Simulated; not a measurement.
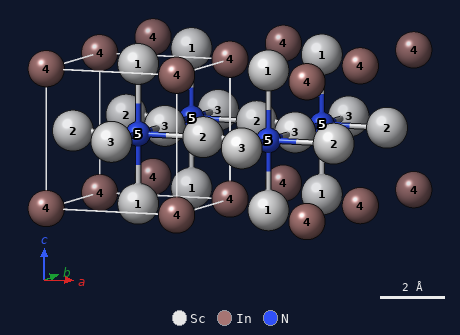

The starting point is crystalline Sc₃InN (set up in Pm-3m) in its unrelaxed database cell. The picture is a ball-and-stick view of the cell of the calculation, repeated 2 × 2 × 1 with one cell outlined, seen slightly off an axis.

Computed with DFT PBE, scalar-relativistic, plane waves, PAW. Settings: plane-wave cutoff 420 eV; k-point mesh 8 × 8 × 8; occupations gaussian; smearing width 0.1 eV; no spin polarisation.

Change: All lengths are scaled by −0.9 % (volume −2.8 %), the atoms keeping their fractional coordinates. No relaxation follows.

What is the effect?

Answer. Some distances before and after: N–Sc 2.224 → 2.203 Å. The space group stays Pm-3m (No. 221). The energy rises by 9.8 meV per atom. The pressure goes from 1.6 to 4.9 GPa. All forces vanish by symmetry. Both are metals.

Run times: of two timed runs behind this (PBE single point; inputs of 5 atoms), the shorter took 5 s of wall time and the longer 12 s, on one thread of Intel Xeon Platinum 8488C (Sapphire Rapids), where recorded. Some hosts were shared with other jobs. The program was a development build.
